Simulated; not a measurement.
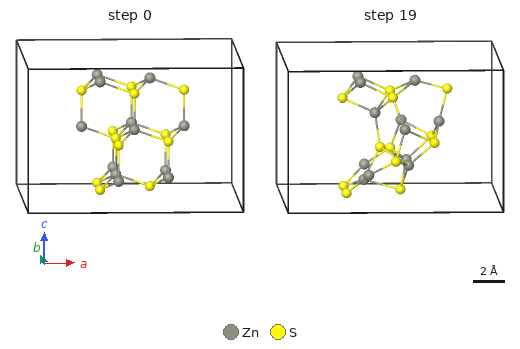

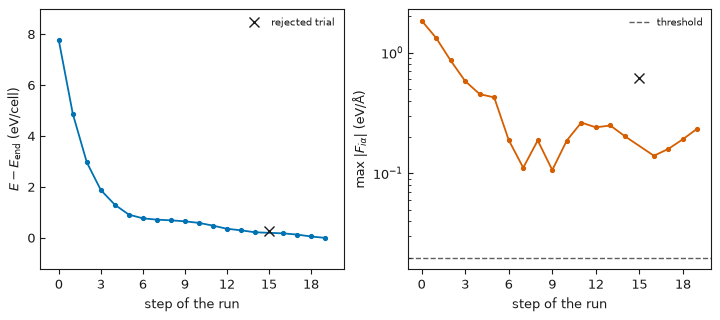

First and last geometry of a relaxation of a wire of composition ZnS, with the history of the run. The picture is a ball-and-stick view of the cell of the calculation, with the vacuum cut short (origin shifted), seen from a free direction.

Case: wire along [1 1 1], 24 atoms a period.

These are results of DFT PBE, scalar-relativistic, plane waves, PAW, not measurements.

Input file:
```yaml
crystal:
  lattice:
    - [15.7, 0.0, 0.0]
    - [0.0, 17.0, 0.0]
    - [0.0, 0.0, 9.4274868264]
  atoms:
    - { symbol: Zn, position: [0.2876993674, 0.5, 0.0833333333], spin: 0.3 }
    - { symbol: Zn, position: [0.5707668775, 0.5, 0.4166666667], spin: 0.3 }
    - { symbol: Zn, position: [0.4292331225, 0.2736026247, 0.75], spin: 0.3 }
    - { symbol: Zn, position: [0.4292331225, 0.7263973753, 0.75], spin: 0.3 }
    - { symbol: S, position: [0.6415337551, 0.6131986877, 0.0], spin: 0.3 }
    - { symbol: S, position: [0.5, 0.3868013123, 0.3333333333], spin: 0.3 }
    - { symbol: S, position: [0.3584662449, 0.6131986877, 0.6666666667], spin: 0.3 }
    - { symbol: Zn, position: [0.7123006326, 0.5, 0.0833333333], spin: 0.3 }
    - { symbol: Zn, position: [0.4292331225, 0.5, 0.75], spin: 0.3 }
    - { symbol: S, position: [0.6415337551, 0.3868013123, 0.0], spin: 0.3 }
    - { symbol: S, position: [0.5, 0.6131986877, 0.3333333333], spin: 0.3 }
    - { symbol: S, position: [0.3584662449, 0.3868013123, 0.6666666667], spin: 0.3 }
    - { symbol: Zn, position: [0.5, 0.6131986877, 0.0833333333], spin: 0.3 }
    - { symbol: Zn, position: [0.3584662449, 0.3868013123, 0.4166666667], spin: 0.3 }
    - { symbol: Zn, position: [0.6415337551, 0.3868013123, 0.75], spin: 0.3 }
    - { symbol: S, position: [0.4292331225, 0.5, 0.0], spin: 0.3 }
    - { symbol: S, position: [0.7123006326, 0.5, 0.3333333333], spin: 0.3 }
    - { symbol: Zn, position: [0.5, 0.3868013123, 0.0833333333], spin: 0.3 }
    - { symbol: Zn, position: [0.3584662449, 0.6131986877, 0.4166666667], spin: 0.3 }
    - { symbol: Zn, position: [0.6415337551, 0.6131986877, 0.75], spin: 0.3 }
    - { symbol: S, position: [0.4292331225, 0.2736026247, 0.0], spin: 0.3 }
    - { symbol: S, position: [0.4292331225, 0.7263973753, 0.0], spin: 0.3 }
    - { symbol: S, position: [0.2876993674, 0.5, 0.3333333333], spin: 0.3 }
    - { symbol: S, position: [0.5707668775, 0.5, 0.6666666667], spin: 0.3 }
basis:
  ecutwfc: 420
kpoints:
  mp_grid: { grid: [1, 1, 4] }
hamiltonian:
  xc: pbe
scf:
  occupations: { method: gaussian, width: 0.05 }
  lower_state_search: "off"
output:
  forces: true
  stress: true
  eigenvalues: true
  populations: true
  write_density: true
  write_potential: true
  elf: true
  volumetric_format: npy
magnetization:
  spin_polarized: true
relax:
  adjacent_minimum: "off"
  f_tol: 0.02
  max_steps: 45
  cell: { fix: [a, b, alpha, beta, gamma], stress_tol: 0.03 }
```

Run as
```bash
dft run input.yaml --threads 4 --pin off --max-ram 11264MiB --backend cpu --events-out ev --progress --plain --runs-dir out
```

What do the curves and the structures tell?

The run was cut off at its time limit before the relaxation converged, so the last structure is only a point on the way. Over 18 accepted moves (19 points after the start) the energy falls by 7.758 eV per cell of the calculation. Largest force component: 1.8 eV/Å at the start, 0.24 eV/Å at the end. The line search rejected the trial step at point 15 of the run, counted from 0. The largest move relative to the centre of the atoms is that of Zn1, 2.38 Å. By element the largest moves are Zn 2.38 Å, S 1.52 Å. Along the periodic axis the drawn cell goes c 9.427 → 9.274 Å (−1.6 %). Some distances before and after: Zn15–S21 4.513 → 2.492 Å, S16–Zn20 4.513 → 2.571 Å, S16–Zn18 2.357 → 3.363 Å, Zn2–S11 2.357 → 2.605 Å. New near contacts form, among them: S16–Zn20 (4.51 → 2.57 Å), Zn15–S16 (4.51 → 2.57 Å), Zn15–S21 (4.51 → 2.49 Å), Zn1–S11 (4.51 → 2.49 Å). Near contacts open, among them: S16–Zn18 (2.36 → 3.36 Å), Zn13–S16 (2.36 → 3.36 Å). Among the angles between lasting bonds that change: S12–Zn3–S21 109.5° → 166.5°, Zn15–S10–Zn18 109.5° → 72.8°, Zn1–S16–Zn9 109.5° → 145.6°. The program noted that the starting moments weren't kept. Cost: 41 min on 4 threads of Arm Neoverse V1, with other jobs on the host, peak memory 5.6 GiB.
